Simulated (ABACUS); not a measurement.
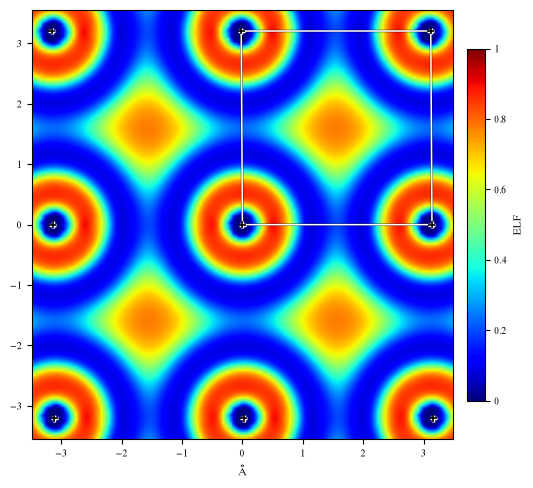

The electron localisation function on a plane through atoms (crosses mark nuclei in the plane).

Method: Kohn-Sham DFT of a periodic cell, PBE, PseudoDojo NC SR 0.4.1 PBE standard in ABACUS.

Candidates:
A. Sc, a = 3.14 Å, b = 3.19 Å, c = 3.21 Å, α = 119.65°, β = 90.35°, γ = 118.92°. Space group P-1; changed on purpose from its base cell (cell strained at random at fixed volume); computed pressure about 4 GPa in this cell.
B. SnP, a = 3.84 Å, b = 3.84 Å, c = 6.07 Å, α = 90.00°, β = 90.00°, γ = 90.00°. Space group I4mm; a cell that goes back to a database of computed crystals (as listed there, or changed since), not necessarily the ambient phase.
C. CoO, a = 3.20 Å, b = 3.20 Å, c = 7.70 Å, α = 90.00°, β = 90.00°, γ = 120.00°. Space group R3m; a cell that goes back to a database of computed crystals (as listed there, or changed since), not necessarily the ambient phase; spin-polarised.

Q: Which candidate gave the map?

A: Candidate A: Sc on the (010) plane of the conventional cell, which holds Sc. Sc–Sc (3.14 Å): the ELF is about 0.20 at the midpoint; no localised pair shows between them. Sc–Sc (3.21 Å): the ELF is about 0.25 at the midpoint: no shared electron pair shows on this line.

Run times: 3 timed runs behind this (PBE single point) took 38 to 98 s of wall time each, on 4 MPI ranks of various Intel Xeon processors. Launch command: `OMP_NUM_THREADS=1 mpirun -np 4 abacus > log`. The hosts were shared, so the times are rough.
